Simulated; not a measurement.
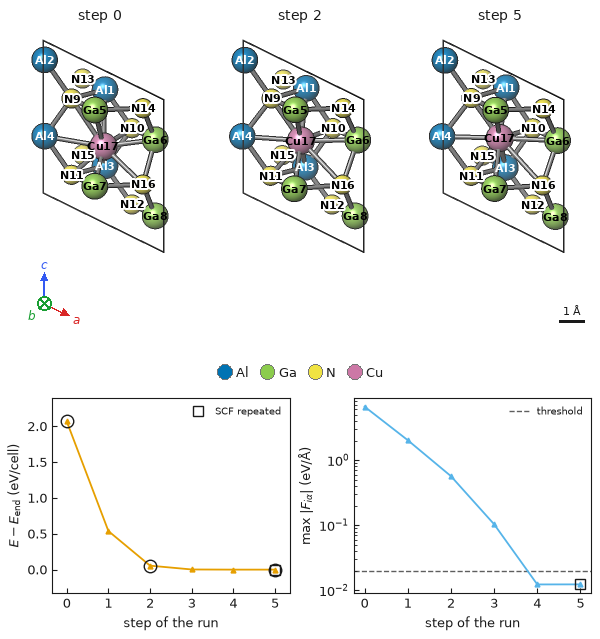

Frames of a relaxation of a defect cell of composition Al4Ga4CuN8 (cell charge +1), marked on the history of the run. A ball-and-stick model of the cell of the calculation (origin shifted), seen along the b axis.

Case: Cu interstitial, charge +1, atoms relaxed.

Method: DFT PBE, scalar-relativistic, plane waves, PAW.

Input file:
```yaml
crystal:
  lattice:
    - [1.5861104024, -2.7472238034, 5.1427755738]
    - [1.5861104024, -2.7472238034, -5.1427755738]
    - [3.1722208049, 5.4944476068, 0.0]
  atoms:
    - { symbol: Al, position: [0.9996476936, 0.0003523064, 0.5] }
    - { symbol: Al, position: [0.4996476936, 0.5003523064, 0.5] }
    - { symbol: Al, position: [0.9996476936, 0.0003523064, 0.0] }
    - { symbol: Al, position: [0.4996476936, 0.5003523064, 0.0] }
    - { symbol: Ga, position: [0.9153021889, 0.4180311444, 0.3333333333] }
    - { symbol: Ga, position: [0.4153021889, 0.9180311444, 0.3333333333] }
    - { symbol: Ga, position: [0.9153021889, 0.4180311444, 0.8333333333] }
    - { symbol: Ga, position: [0.4153021889, 0.9180311444, 0.8333333333] }
    - { symbol: "N", position: [0.7224983818, 0.6108349515, 0.3333333333] }
    - { symbol: "N", position: [0.2224983818, 0.1108349515, 0.3333333333] }
    - { symbol: "N", position: [0.7224983818, 0.6108349515, 0.8333333333] }
    - { symbol: "N", position: [0.2224983818, 0.1108349515, 0.8333333333] }
    - { symbol: "N", position: [0.814085074, 0.185914926, 0.5] }
    - { symbol: "N", position: [0.314085074, 0.685914926, 0.5] }
    - { symbol: "N", position: [0.814085074, 0.185914926, 0.0] }
    - { symbol: "N", position: [0.314085074, 0.685914926, 0.0] }
    - { symbol: Cu, position: [0.9866468928, 0.694772249, 0.1230469887] }
total_charge: 1
basis:
  ecutwfc: 420
  xc_grid: 2
kpoints:
  mp_grid: { grid: [2, 2, 2], shift: [0.5, 0.5, 0.5] }
hamiltonian:
  xc: pbe
scf:
  occupations: { method: gaussian, width: 0.02 }
output:
  forces: true
  stress: false
  eigenvalues: true
  write_density: true
  write_potential: true
  elf: true
  volumetric_format: npy
relax:
  adjacent_minimum: "off"
  f_tol: 0.02
  max_steps: 60
```

Command:
```bash
dft run input.yaml --threads 4 --pin off --max-ram 10240MiB --backend cpu --events-out ev --progress --plain --runs-dir out
```

> Describe the path.

Cu17 moves most: 0.38 Å along [−1 1 2]. Largest moves by element: Cu 0.38 Å, Ga 0.12 Å, Al 0.12 Å, N 0.05 Å. The lattice vectors keep their values. Some distances before and after: Ga7–Cu17 1.919 → 2.340 Å, N16–Cu17 2.326 → 2.700 Å, N9–Cu17 2.309 → 1.986 Å, Al1–Cu17 2.567 → 2.301 Å. Bond angles that change, for instance: N15–Al3–Cu17 134.0° → 122.1°, N13–Ga5–Cu17 173.0° → 161.8°, Ga7–N11–Cu17 60.0° → 70.9°. Over 4 accepted moves (5 points after the start) the energy falls by 2.068 eV per cell of the calculation. Largest force component: 6.6 eV/Å at the start, 0.012 eV/Å at the end. 1 step only repeated the SCF at the same geometry. From step 0 to 2: Cu17 moves most (0.26 Å), energy −2.013 eV per cell of the calculation. From step 2 to 5: Cu17 moves most (0.12 Å), energy −55.2 meV per cell of the calculation.

```json
{"step": "0", "E − E(0), meV/atom": "0.00", "largest force component, eV/Å": "6.6298", "note": ""}
{"step": "1", "E − E(0), meV/atom": "-89.99", "largest force component, eV/Å": "2.0245", "note": ""}
{"step": "2", "E − E(0), meV/atom": "-118.39", "largest force component, eV/Å": "0.5672", "note": ""}
{"step": "3", "E − E(0), meV/atom": "-121.52", "largest force component, eV/Å": "0.1035", "note": ""}
{"step": "4", "E − E(0), meV/atom": "-121.64", "largest force component, eV/Å": "0.0123", "note": ""}
{"step": "5", "E − E(0), meV/atom": "-121.64", "largest force component, eV/Å": "0.0123", "note": "same geometry, SCF repeated"}
```

Limits of the set-up: the periodic images lie only 6.0 Å apart, so the values are limited by the cell's size; the cell is charged, on a uniform background, and energies carry no finite-size correction.

A run of the PBE relaxation behind this (17 atoms in its input) took 14 s (wall time) on 4 threads of Arm Neoverse V2, with a peak memory of 0.61 GiB. The host was shared with other jobs. The program was a development build.
